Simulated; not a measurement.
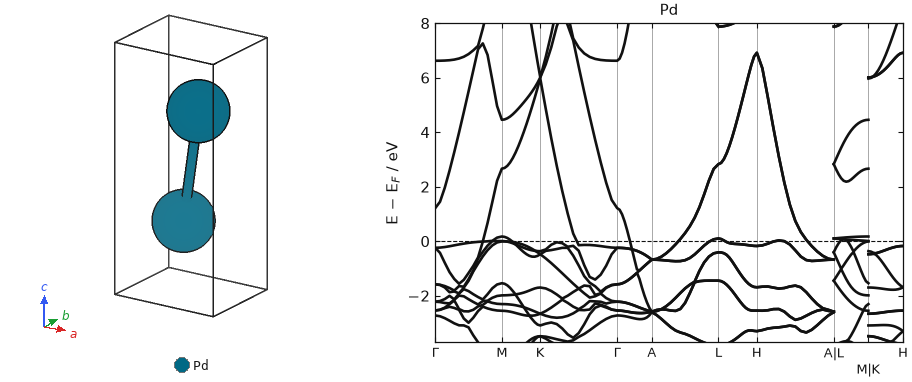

Band structure, beside the structure. Energies are counted from the Fermi level.

This input was run:

```yaml
crystal:
  lattice:
    - [2.7836650458, 0.0, 0.0]
    - [-1.3918325229, 2.4107246453, 0.0]
    - [0.0, 0.0, 4.628893]
  atoms:
    - { symbol: Pd, position: [0.3333333333, 0.6666666667, 0.25] }
    - { symbol: Pd, position: [0.6666666667, 0.3333333333, 0.75] }
hamiltonian:
  xc: blyp
  pseudopotentials: { kind: paw }
kpoints:
  mp_grid: { grid: [11, 11, 6] }
  band_path:
    path:
      - [[0.0, 0.0, 0.0], [0.5, 0.0, 0.0], [0.3333333333, 0.3333333333, 0.0], [0.0, 0.0, 0.0], [0.0, 0.0, 0.5], [0.5, 0.0, 0.5], [0.3333333333, 0.3333333333, 0.5], [0.0, 0.0, 0.5]]
      - [[0.5, 0.0, 0.5], [0.5, 0.0, 0.0]]
      - [[0.3333333333, 0.3333333333, 0.0], [0.3333333333, 0.3333333333, 0.5]]
    npoints: 14
scf:
  occupations: { method: fermi_dirac, width: 0.05 }
  n_extra_bands: 6
output:
  forces: true
  stress: true
  eigenvalues: true
  fatbands: false
  write_density: true
  write_potential: true
  elf: true
  volumetric_format: npy
```

System: hcp Pd, space group P6_3/mmc, 2 atoms in the cell.

Method: BLYP, built-in PAW, no spin polarisation, no spin-orbit coupling, 11×11×6 k mesh, 420 eV cutoff, Fermi-Dirac smearing of 0.05 eV.

Question: Metal, semiconductor or insulator?

Answer: A metal: bands cross the Fermi level along this path.

Question: Which levels at L lie nearest to the Fermi level?

Answer: At L the nearest levels lie 0.41 eV below and 0.10 eV above the Fermi level.

The PAW data sets were made with another functional. With so many states at the Fermi level a magnetic or distorted state may lie lower. The cell is at 9 GPa in this functional. This isn't the form of Pd at room conditions, which is fcc. Bands are joined in order of energy, so crossings between the computed points show as kinks or gaps.

Time and hardware: the BLYP band structure behind this (2 atoms in its input) needed 2.8 s of wall time on 2 threads of Arm Neoverse V1, with a peak memory of 0.32 GiB. Launch command: `dft run input.yaml --threads 2 --pin off --max-ram 5632MiB --backend cpu --events-out ev --progress --plain --runs-dir out`. The host was shared with other jobs. The program was a development build.
